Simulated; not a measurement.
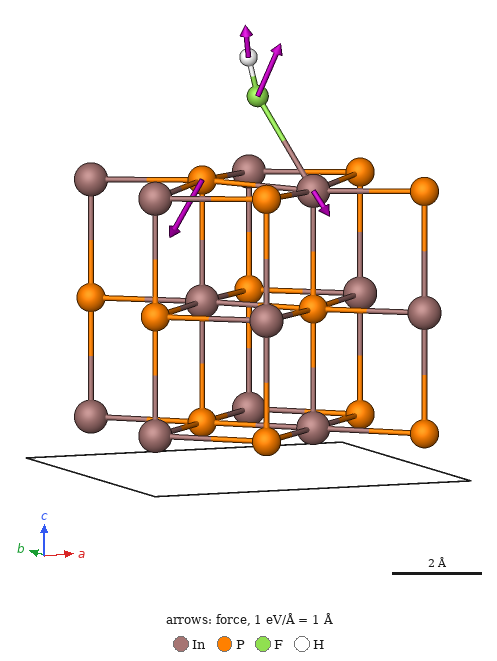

Starting geometry of a slab of composition In12P12HF (cut from the Fm-3m phase) with the computed forces as purple arrows. Style: ball-and-stick. Shown: the cell of the calculation, outlined in the plane, without the vacuum (origin shifted), slightly off an axis.

Case: 1 HF a cell, tilted, over a bridge In-P site. The slab is the (1 0 0) face of InP with HF on it. 8 atoms are held fixed.

Theory: DFT PBE+D3(BJ), scalar-relativistic, plane waves, PAW. Settings: plane-wave cutoff 420 eV; k-point mesh 3 × 3 × 1; occupations gaussian; smearing width 0.1 eV; no spin polarisation; dipole correction; atoms relaxed in a fixed cell; force threshold 0.04 eV/Å; at most 100 steps.

What follows when this structure is relaxed?

Answer. It isn't relaxed: the largest force vector, on a P atom, is 1.59 eV/Å. The final displacements have little in common with the starting forces (cosine between the two patterns 0.09). The H atom moves most: 0.91 Å at 22° to the normal (−c side). Largest moves by element: H 0.91 Å, F 0.71 Å, P 0.14 Å, In 0.03 Å. The cell doesn't change. Some distances before and after: F–In 2.503 → 2.911 Å, In–P 2.737 → 2.871 Å, In–P 2.737 → 2.637 Å, In–P 2.773 → 2.867 Å. Among the angles between lasting bonds that change: In–P–In 175.1° → 170.6°, In–P–In 87.5° → 84.2°, In–P–In 175.1° → 172.3°. Over 21 accepted moves (22 points after the start) the energy falls by 0.977 eV per cell of the calculation. The largest force component left free by the constraints goes from 1.4 to 0.0075 eV/Å. The line search rejected the trial step at point 9 of the run, counted from 0. Cost: 11 min on 4 threads of Intel(R) Xeon(R) Platinum 8375C CPU @ 2.90GHz (Ice Lake), on a shared host, peak memory 4 GiB.

Limits of the set-up: the periodic images lie only 7.7 Å apart, so the values are limited by the cell's size.
